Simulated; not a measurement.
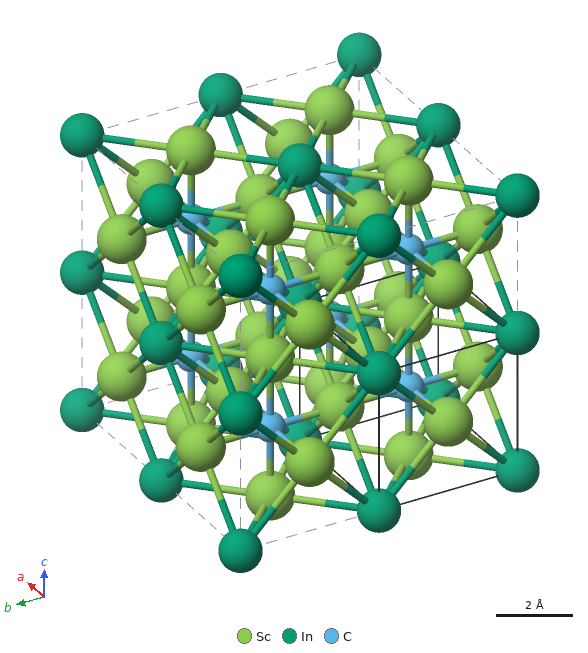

Shown here is a ball-and-stick view of the crystal, taken from a general direction. The solid frame is a single conventional unit cell within a 2×2×2 block.

Chemical formula Sc$_{3}$InC. The structure has Pm-3m (No. 221) symmetry and a primitive cubic lattice. It adopts the structure known as cubic antiperovskite. The cell holds 5 atoms (3 Sc, 1 In, 1 C), Z = 1. Around each Sc lie four In and two C in a distorted octahedral arrangement (about 3.0 Å to In, 2.1 Å to C). Each In atom has twelve Sc in a cuboctahedral arrangement at about 3.0 Å around it. About every C there are six Sc in an octahedral arrangement at about 2.1 Å. The bonds build a three-dimensional framework.

The starting point was a structure listed in the Materials Project. Earlier steps of the study may have refined or changed the cell and positions. It went into a calculation with the program.

At this level of theory the cell isn't at rest (compressed, at 34 GPa), so its distances can differ from those at equilibrium, the more so the softer the solid.

Time and hardware: the PBE single point behind this (5 atoms in its input) took 2 s on one thread (processor not recorded). Launch command: `dft run input.yaml --threads 1 --pin off --max-ram 1331MiB --backend cpu --events-out ev --progress --plain --runs-dir out`. The program was a development build.
